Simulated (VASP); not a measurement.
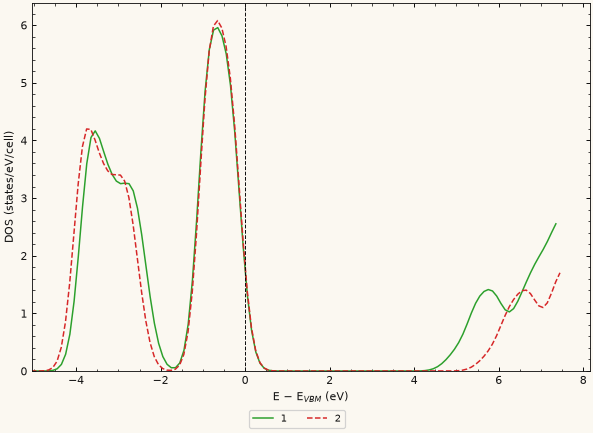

Total densities of states of cubic antiperovskite-type Li3OCl, space group Pm-3m (No. 221), 5 atoms in the cell (cubic a = 3.908 Å), by two methods on the same cell. The DOS curves are built from the levels of the k mesh with Gaussians 0.55 eV wide, which also blur the band edges; ripples of that width can come from the mesh. Each is counted from its own valence-band top.

Which curve is which? The methods: r2SCAN, PBEsol.

Answer. 1 is PBEsol; 2 is r2SCAN. PBEsol gives a gap of 4.61 eV and r2SCAN gives a gap of 5.48 eV.

Settings. PBEsol: VASP PAW PBE potentials, release 64 (Cl, O, Li_sv), no spin polarisation, no spin-orbit coupling, 8×8×8 k mesh, 520 eV cutoff, Gaussian smearing of 0.02 eV (VASP). r2SCAN: VASP PAW PBE potentials, release 64 (Cl, O, Li_sv), no spin polarisation, no spin-orbit coupling, 8×8×8 k mesh, 520 eV cutoff, Gaussian smearing of 0.02 eV (VASP).

Gaps are the smallest over all k points computed. The PAW data sets were made with another functional. LDA, GGA and most meta-GGA functionals understate gaps. The cell comes from a database of computed structures, and whether it is the stable form of this composition wasn't checked.

Wall-clock times with 5 atoms in the input: PBEsol band structure, 62 s; r2SCAN band structure, 3.8 min. They ran on 2 MPI ranks of Intel Xeon Platinum 8259CL (Skylake/Cascade Lake). Launch command: `mpirun -np 2 vasp_std > vasp.out`. The times give a sense of scale, and aren't a controlled comparison. The hosts were shared with other jobs.
